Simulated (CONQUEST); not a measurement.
## Energy of Al along an even scaling of the cell

System: Al (Fm-3m, 2 atoms in the cell).
Method: Kohn-Sham DFT of a periodic cell, PBEsol, PseudoDojo NC PBEsol, no spin polarisation (CONQUEST 1.3).

The 7 runs differ only in the geometry, by an even scaling of the cell at fixed fractional positions. The structure derives from an entry of the Crystallography Open Database.

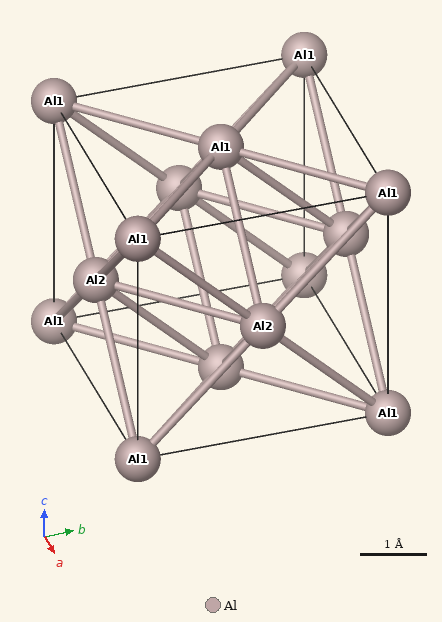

Figure 1. The structure of run 4 (ball-and-stick view of the cell 2 times as large as that of the calculation, set on its symmetry axes, seen at an oblique angle; atoms are numbered from 1 in the order of the input).

**Input of run 4**
```
IO.Title Al
IO.Coordinates coords.dat
IO.FractionalAtomicCoords T
IO.Iprint 2
IO.Iprint_init 1
General.NumberOfSpecies 1
General.PseudopotentialType hamann
AtomMove.TypeOfRun static
AtomMove.FullStress T
Grid.PointsAlongX 32
Grid.PointsAlongY 32
Grid.PointsAlongZ 40
DM.SolutionMethod diagon
Diag.MPMesh T
Diag.GammaCentred T
Diag.MPMeshX 9
Diag.MPMeshY 9
Diag.MPMeshZ 7
Diag.kT 0.00183747
minE.SCTolerance 1e-6
SC.MaxIters 100
IO.AtomChargeOutput T
%block ChemicalSpeciesLabel
1 26.980 Al
%endblock
```

Command:
```bash
Conquest
```

Lattice vectors (Å) and fractional positions of run 4:
```
   2.863507    0.000000    0.000000
   0.000000    2.863507    0.000000
   0.000000    0.000000    4.049610
Al  0.000000  0.000000  0.000000
Al  0.500000  0.500000  0.500000
```

Run 6 has the same physical settings and fractional positions; its lattice vectors (Å) are:
```
   2.901189    0.000000    0.000000
   0.000000    2.901189    0.000000
   0.000000    0.000000    4.102900
```

**Results, with one run withheld**

```csv
run,volume per atom (Å³),"free energy per atom, from the lowest run given (meV)",pressure (GPa)
1,15.607,9.42,4.41
2,15.939,2.57,2.31
3,16.271,0.00,0.32
4,16.603,0.87,−1.20
5,16.935,4.68,−2.48
6,17.267,?,?
7,17.599,20.35,−4.83
```

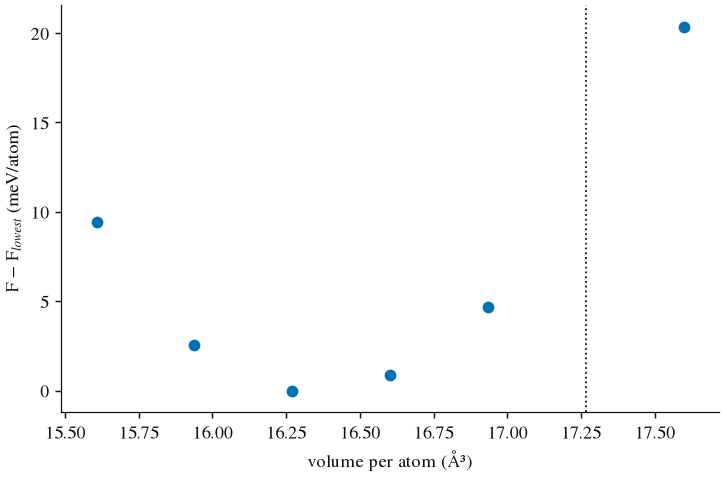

Figure 2. Free energy per atom of the runs given; the dotted line marks run 6.

Estimate the energy of run 6 from the others.

A cubic polynomial in V^(−2/3) (the Birch–Murnaghan form), fitted to the 6 runs given, misses them by at most 0.08 meV per atom. With x = V^(−2/3) − 0.15447 Å⁻², it reads F = 0.077669 − 582.91 x + 3.8244e+05 x² + 2.1581e+06 x³ (meV per atom). At run 6 it gives 11.37 meV per atom, and the run itself gives 11.27. The slope of the fit gives a pressure −dF/dV of −3.79 GPa there, and the run prints −3.83 GPa. The fit has its minimum at 16.351 Å³ per atom, where V d²F/dV² gives 81.3 GPa: the bulk modulus at this level, since symmetry fixes the shape and the positions.

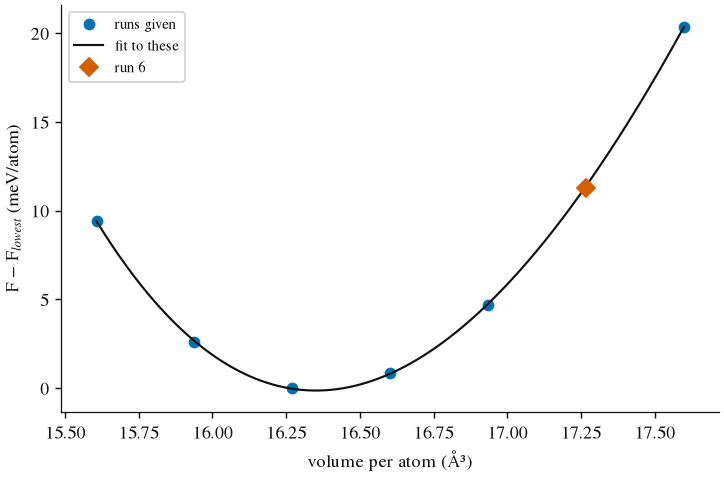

Figure 3. The fit and the withheld run.

**Some lines of the output (run 6)**
```
[...]
      Using Fermi-Dirac smearing
          Free Energy (E-TS)               :        -4.630490738742027 Ha
          DFT Total Energy                 :        -4.629233240156310 Ha
          Free Energy (E-TS)               :        -4.629704873872581 Ha
          DFT Total Energy                 :        -4.629259646949388 Ha
          Free Energy (E-TS)               :        -4.629457823727494 Ha
          DFT Total Energy                 :        -4.629264371654131 Ha
          Free Energy (E-TS)               :        -4.629457986346129 Ha
          DFT Total Energy                 :        -4.629264626063801 Ha
          Free Energy (E-TS)               :        -4.629457605816074 Ha
          DFT Total Energy                 :        -4.629264240410905 Ha
      | Free Energy as E-TS      =        -4.629457605816074 Ha
      |* DFT total energy        =        -4.629264240410905 Ha
    force: Average pressure:     -3.83285400 GPa
```

Notes: With a small basis of atomic orbitals these values can differ much from converged plane-wave results.

Time and hardware: 7 timed runs behind this (PBEsol equation of state) needed 26 to 30 s of wall time each (median 29 s), on one thread of Intel Xeon 6975P-C (Granite Rapids). The hosts were shared, so the times are rough.
